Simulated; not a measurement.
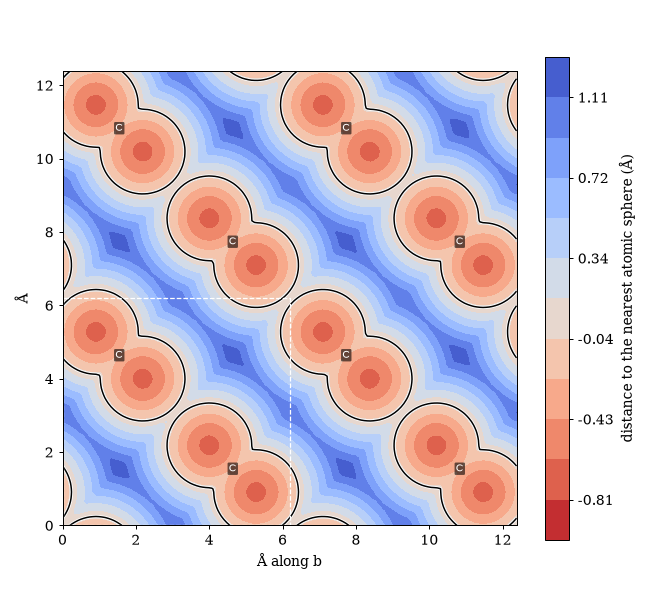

Map of the distance to the nearest atomic sphere in SiC₂N₄ (Pn-3m, No. 224), computed on the section x = 0.250 (parallel to b and c; the dashed line is one cell). The black line marks the spheres' surfaces; positive values are empty space; unlabelled circles belong to atoms above or below the section.

The atoms' radii are Shannon crystal radii (six-coordinate where tabulated): Si 0.54 Å, C 0.30 Å, N 1.32 Å.

Source of the atomic positions: a calculation's input that goes back to an entry of the Crystallography Open Database (an earlier step may have relaxed or displaced it).

```
Si C N
1.0
     6.18850    0.00000    0.00000
     0.00000    6.18850    0.00000
     0.00000    0.00000    6.18850
Si C N
2 4 8
Direct
  0.00000 0.00000 0.00000
  0.50000 0.50000 0.50000
  0.75000 0.75000 0.75000
  0.75000 0.25000 0.25000
  0.25000 0.25000 0.75000
  0.25000 0.75000 0.25000
  0.85300 0.85300 0.85300
  0.64700 0.35300 0.35300
  0.14700 0.14700 0.85300
  0.35300 0.64700 0.35300
  0.85300 0.14700 0.14700
  0.64700 0.64700 0.64700
  0.14700 0.85300 0.14700
  0.35300 0.35300 0.64700
```

Question: Where is the largest hole in this section, and how large is it?

Answer: At 0.250, 0.750, 0.750 (fractional), where the distance reaches 1.30 Å; it is enclosed by 6 N in a distorted octahedral arrangement. It is the largest hole of the crystal.

Question: How much of the crystal lies outside the spheres?

Answer: About 68 % of the cell's volume, and 59 % of this section's area.

Question: What can pass through?

Answer: The largest sphere that fits anywhere has a diameter of 2.59 Å; the largest that can travel through the crystal, about 2.2 Å.

Cost: the PBE single point behind this (14 atoms in its input) took 2.9 s on 2 threads (processor not recorded). Command: `dft run input.yaml --threads 2 --pin off --max-ram 2662MiB --backend cpu --events-out ev --progress --plain --runs-dir out`. The program was a development build.
